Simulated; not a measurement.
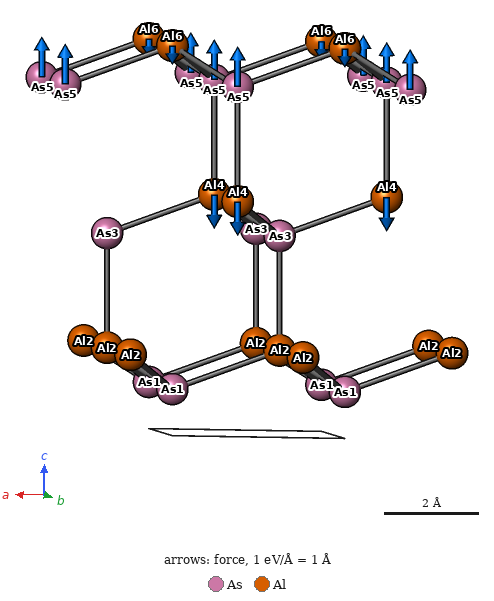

Starting geometry of a slab of composition AlAs (cut from the F-43m phase) with the computed forces as blue arrows. Style: ball-and-stick. Shown: the cell of the calculation, outlined in the plane, without the vacuum, from a free direction.

Case: clean slab, lower half held. The slab is the (1 1 1) face of AlAs. 3 atoms are held fixed.

Method: DFT PBEsol, scalar-relativistic, plane waves, PAW. (plane-wave cutoff 420 eV; k-point mesh 9 × 9 × 1; occupations gaussian; smearing width 0.05 eV; no spin polarisation; dipole correction; atoms relaxed in a fixed cell; force threshold 0.03 eV/Å; at most 70 steps)

> Is this structure relaxed? If not, where do the atoms go?

It isn't relaxed: the largest force vector, on As5, is 0.88 eV/Å. The final displacements follow the starting forces only in part (cosine between the two patterns 0.80). The energy falls by 65.5 meV per cell of the calculation in 3 accepted moves (4 points after the start). Largest force component left free by the constraints: 0.88 eV/Å at the start, 0.0038 eV/Å at the end. 1 step only repeated the SCF at the same geometry. Al6 moves most: 0.11 Å along the normal (−c). By element the largest moves are Al 0.11 Å, As 0.04 Å. The cell stays as it was. Some distances before and after: Al4–As5 2.457 → 2.578 Å, As5–Al6 2.457 → 2.412 Å, As3–Al4 2.457 → 2.430 Å. Bond angles that change, for instance: Al4–As5–Al6 109.5° → 106.2°, Al6–As5–Al6 109.5° → 112.5°, As5–Al6–As5 109.5° → 112.5°.

Time and hardware: a run of the PBEsol relaxation behind this (6 atoms in its input) needed 37 s on 2 threads of Intel Xeon Platinum 8259CL (Skylake/Cascade Lake), with a peak memory of 0.61 GiB. Command: `dft run input.yaml --threads 2 --pin off --max-ram 5120MiB --backend cpu --events-out ev --progress --plain --runs-dir out`. The host was shared with other jobs. The program was a development build.
